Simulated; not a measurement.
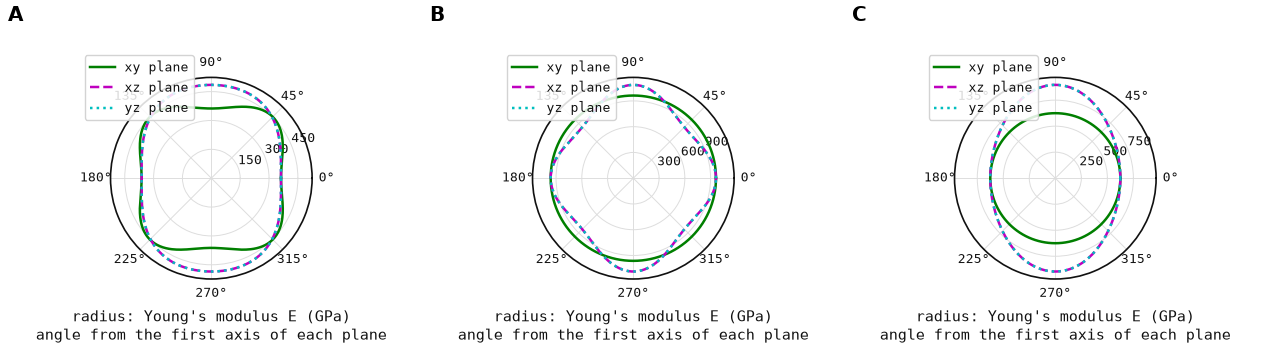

Each panel shows the Young's modulus as a function of direction in the xy, xz and yz planes for one of these solids: BN, P6_3mc (No. 186), 5.8 Å³/atom, ions relaxed; Si₂Mo, I4/mmm (No. 139), 13.3 Å³/atom, ions relaxed; WC, P-6m2 (No. 187), 10.4 Å³/atom, ions relaxed.

Method: elastic stress-strain coefficients at zero temperature from small strains of the given cell, Voigt order xx yy zz yz xz xy, Cartesian axes of the cell vectors; plane waves with PAW datasets, Γ-centred k mesh. Level: PBE, no spin polarisation.

> Match the panels to the solids.

A is Si₂Mo (E along x, y, z: 362, 362, 485 GPa); B is BN (E along x, y, z: 963, 963, 1090 GPa); C is WC (E along x, y, z: 625, 625, 897 GPa).

For Si₂Mo, limits of the calculation: metal sensitive to the k mesh.

For WC, limits of the calculation: metal sensitive to the k mesh.

Timing: 3 timed runs behind this (PBE elastic-constant; inputs of 2 to 4 atoms) took 95 s to 15 min of wall time each, on one thread of AMD EPYC 7R43 (Zen 3) or Intel Xeon Platinum 8488C (Sapphire Rapids). The hosts were shared, so the times are rough. The program was a development build.
